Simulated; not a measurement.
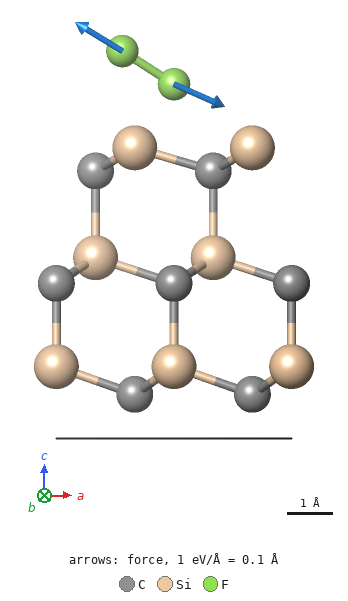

Starting geometry of a slab of composition Si6C6F (cut from the F-43m phase) with the computed forces as blue arrows. The picture is a ball-and-stick view of the cell of the calculation, outlined in the plane, without the vacuum (origin shifted), seen along the b axis.

Case: F2 put at a hollow C-Si site. The slab is the (1 1 1) face of SiC with F2 on it. 12 atoms are held fixed.

Level of theory: DFT PBE+D3(BJ), scalar-relativistic, plane waves, PAW.

Input
```yaml
crystal:
  lattice:
    - [6.1499993395, 0.0, 0.0]
    - [-3.0749996698, 5.3260556613, 0.0]
    - [0.0, 0.0, 25.3991351126]
  atoms:
    - { symbol: C, position: [0.5, 0.0, 0.3346570646] }
    - { symbol: C, position: [0.5, 0.5, 0.3346570646] }
    - { symbol: C, position: [0.0, 0.0, 0.3346570646] }
    - { symbol: C, position: [0.0, 0.5, 0.3346570646] }
    - { symbol: Si, position: [0.1666666667, 0.8333333333, 0.3593697832] }
    - { symbol: Si, position: [0.1666666667, 0.3333333333, 0.3593697832] }
    - { symbol: Si, position: [0.6666666667, 0.8333333333, 0.3593697832] }
    - { symbol: Si, position: [0.6666666667, 0.3333333333, 0.3593697832] }
    - { symbol: C, position: [0.6666666667, 0.8333333333, 0.4335079391] }
    - { symbol: C, position: [0.6666666667, 0.3333333333, 0.4335079391] }
    - { symbol: C, position: [0.1666666667, 0.8333333333, 0.4335079391] }
    - { symbol: C, position: [0.1666666667, 0.3333333333, 0.4335079391] }
    - { symbol: Si, position: [0.3333333333, 0.6666666667, 0.4564209673] }
    - { symbol: Si, position: [0.3333333333, 0.1666666667, 0.4564209673] }
    - { symbol: Si, position: [0.8333333333, 0.6666666667, 0.4564209673] }
    - { symbol: Si, position: [0.8333333333, 0.1666666667, 0.4564209673] }
    - { symbol: C, position: [0.8333333333, 0.6666666667, 0.5337570239] }
    - { symbol: C, position: [0.8333333333, 0.1666666667, 0.5337570239] }
    - { symbol: C, position: [0.3333333333, 0.6666666667, 0.5337570239] }
    - { symbol: C, position: [0.3333333333, 0.1666666667, 0.5337570239] }
    - { symbol: Si, position: [0.5, 0.5, 0.5543682062] }
    - { symbol: Si, position: [0.5, 0.0, 0.5543682062] }
    - { symbol: Si, position: [0.0, 0.5, 0.5543682062] }
    - { symbol: Si, position: [0.0, 0.0, 0.5543682062] }
    - { symbol: F, position: [0.1666666667, 0.3333333333, 0.6110630501] }
    - { symbol: F, position: [-0.0527877224, 0.1794200284, 0.6405916146] }
basis:
  ecutwfc: 420
kpoints:
  mp_grid: { grid: [6, 6, 1] }
hamiltonian:
  xc: pbe
  dispersion: d3bj
scf:
  occupations: { method: gaussian, width: 0.05 }
output:
  forces: true
  eigenvalues: true
  write_density: true
  write_potential: true
  elf: true
  volumetric_format: npy
relax:
  adjacent_minimum: "off"
  f_tol: 0.03
  max_steps: 70
  constraints: [{ sites: [0, 1, 2, 3, 4, 5, 6, 7, 8, 9, 10, 11] }]
efield:
  axis: 3
  dipole_correction: true
  ramp_width: 0.04
```

Command:
```bash
dft run input.yaml --threads 4 --pin off --max-ram 10240MiB --backend cpu --events-out ev --progress --plain --runs-dir out
```

Q: What follows when this structure is relaxed?

A: It isn't relaxed: the largest force vector, on F atoms, is 12.90 eV/Å. The final displacements follow the starting forces only in part (cosine between the two patterns 0.39). The atom that moves furthest is F25 (1.80 Å at 82° to the normal (+c side)). By element the largest moves are F 1.80 Å, Si 0.11 Å, C 0.02 Å. The cell doesn't change. Some distances before and after: F25–F26 1.415 → 3.074 Å, Si23–F25 2.286 → 3.577 Å, Si24–F25 2.286 → 3.471 Å, Si24–F26 2.545 → 1.613 Å. New near contacts form, among them: Si21–F25 (2.29 → 1.61 Å), Si24–F26 (2.55 → 1.61 Å). Near contacts open, among them: F25–F26 (1.42 → 3.07 Å). Bond angles that change, for instance: Si15–C17–Si23 106.4° → 102.6°, C17–Si23–C18 112.3° → 115.5°, C17–Si21–C19 112.3° → 109.5°. After 14 accepted moves (15 points after the start) the energy has fallen by 10.368 eV per cell of the calculation. Largest force component left free by the constraints: 8.9 eV/Å at the start, 0.0057 eV/Å at the end. The line search rejected the trial step at point 14 of the run, counted from 0.

Limits of the set-up: the periodic images lie only 6.1 Å apart, so the values are limited by the cell's size.

The PBE+D3(BJ) relaxation behind this (26 atoms in its input) took 6.3 min of wall time on 4 threads of Intel Xeon 6975P-C (Granite Rapids), with a peak memory of 2.5 GiB. The host was shared with other jobs. The program was a development build.
